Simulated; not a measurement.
System: InTe, space group Pm-3m (No. 221).

The given structure:
```yaml
crystal:
  lattice:
    - [3.88310, 0.00000, 0.00000]
    - [0.00000, 3.88310, 0.00000]
    - [0.00000, 0.00000, 3.88310]
  atoms:
    - { symbol: In, position: [0.00000, 0.00000, 0.00000] }
    - { symbol: Te, position: [0.50000, 0.50000, 0.50000] }
```

Computed with an electronic-structure code: volume, enthalpy and cell of a crystal along a series of hydrostatic pressures at zero temperature, keeping its symmetry; changes are against the given cell; the k mesh follows the cell and the gap; plane waves with PAW datasets, Γ-centred k mesh. Level: PBE, no spin polarisation.

- wave cutoff: 420 eV
- occupations: Gaussian
- k mesh at zero pressure: 12×12×12
- smearing width at zero pressure: 0.1 eV

The change of b equals the change of a; the change of c equals the change of a.

Describe the result: the volume change and change of a against applied pressure. The applied pressure takes the values −1, 0, 1, 4, 12, 25, 50, 90 GPa.

The volume change falls from 3.01 % at applied pressure −1 GPa to −43.87 % at 90 GPa. The change of a falls from 0.99 % at applied pressure −1 GPa to −17.51 % at 90 GPa. The solid is metallic at every point.

```
applied pressure (GPa)  volume change (%)  change of a (%)
                    -1               3.01             0.99
                     0               0.00             0.00
                     1              -2.39            -0.80
                     4              -8.24            -2.83
                    12             -18.31            -6.52
                    25             -27.04            -9.98
                    50             -36.02           -13.83
                    90             -43.87           -17.51
```

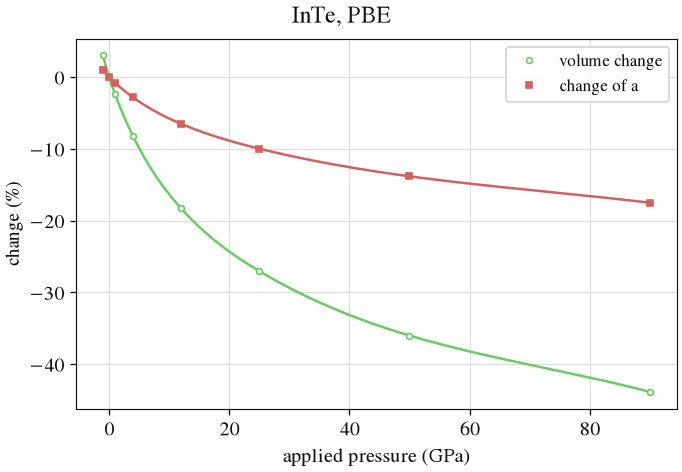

Limits of the calculation: far from the equilibrium volume.

Run times: 8 timed runs behind this (inputs of 2 atoms) took 14 to 31 s of wall time each (median 23 s), on one thread of Arm Neoverse V2 (where recorded). For example: PBE cell relaxation, 14 s. Some hosts were shared with other jobs. The program was a development build.
